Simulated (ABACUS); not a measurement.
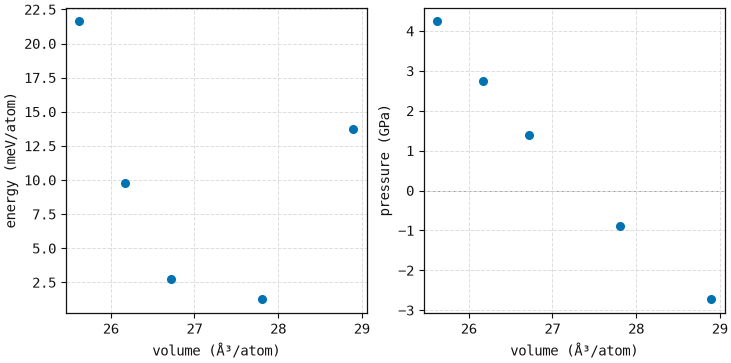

Plotted: energy and pressure against volume for Se, space group P3_121 (No. 152).

Structure:
```
Se
1.0
     4.36620    0.00000    0.00000
    -2.18310    3.78124    0.00000
     0.00000    0.00000    4.95360
Se
3
Direct
  0.77460 0.77460 0.00000
  0.00000 0.22540 0.66667
  0.22540 0.00000 0.33333
```

Method: DFT in plane waves or numerical atomic orbitals with pseudopotentials, no spin polarisation; energies at scaled volumes of the given cell, shape and fractions fixed, counted from the fit's minimum, third-order Birch-Murnaghan fit (ABACUS 3.10.1). Level: PBEsol.

k mesh 7×7×6; occupations Fermi–Dirac; smearing width 0.05 eV; potentials PseudoDojo NC SR 0.4.1 PBEsol standard; wave cutoff 1184 eV; density cutoff 4735 eV; program settings basis pw.

The points at volume 27.26 Å³/atom and 28.35 Å³/atom are left out of the plot. What values does the calculation give there?

```tsv
volume (Å³/atom)	energy (meV/atom)	pressure (GPa)
27.26	0.06	0.19
28.35	5.94	-1.86
```

Caveats: the atomic fractions, and in a volume scan the shape, are frozen while scaling, which makes layered, chain and framework solids too stiff.

Cost: 8 timed runs behind this (PBEsol equation of state; inputs of 3 atoms) took 83 s to 12 min of wall time each (median 1.8 min), on 4 MPI ranks of Intel Xeon at 2.5 GHz (Skylake/Cascade Lake). Launch command: `OMP_NUM_THREADS=1 mpirun -np 4 abacus > log`. The hosts were shared with other jobs.
